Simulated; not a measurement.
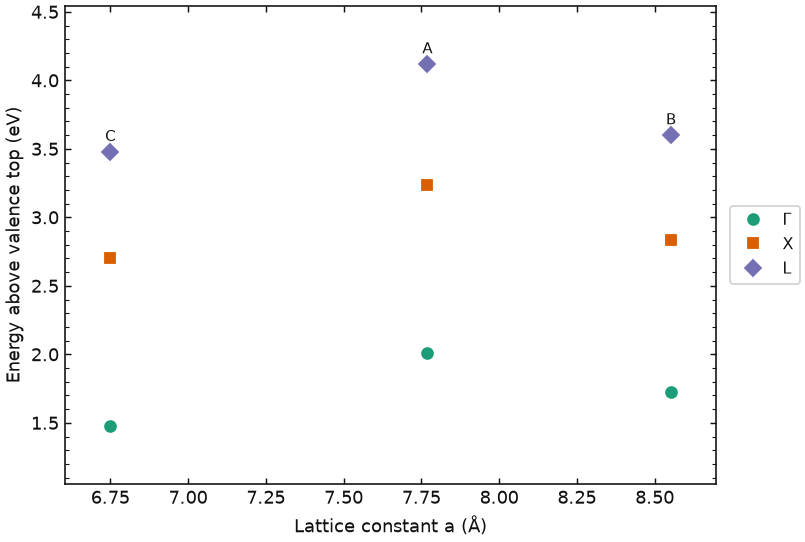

Lowest conduction level at each named k point, counted from the valence-band top at X, for three antifluorite-type crystals against the lattice constant, each in a cell relaxed with r2SCAN. All by the program with PBE, with spin-orbit coupling, no moments; potentials: built-in PAW set.

Which letter is which compound? They are Rb2Te, Rb2O and Rb2S.

Answer. A is Rb2S; B is Rb2Te; C is Rb2O.

How does the value at Γ change from O to Te?

Answer. Rb2O 1.48, Rb2S 2.01 and Rb2Te 1.73 eV: it doesn't move in one direction down the group.

With the valence top at X, which of these have their lowest conduction level there too?

Answer. Not one of them; Rb2O has it at Γ, Rb2S has it at Γ and Rb2Te has it at Γ.

```csv
compound,a (Å),k mesh,Γ (eV),X (eV),L (eV)
Rb2O,6.749,6×6×6,1.48,2.70,3.48
Rb2S,7.769,6×6×6,2.01,3.24,4.12
Rb2Te,8.552,6×6×6,1.73,2.83,3.60
```

LDA, GGA and most meta-GGA functionals understate gaps. Rb2Te: the cell comes from a database of computed structures, and whether it is the stable form of this composition wasn't checked.

Cost: 3 timed runs behind this (inputs of 3 atoms) took 4.9 to 14 s of wall time each, on 2 threads of Arm Neoverse V2 or Intel Xeon Platinum 8259CL (Skylake/Cascade Lake), where recorded. Some hosts were shared, so the times are rough. The program was a development build.
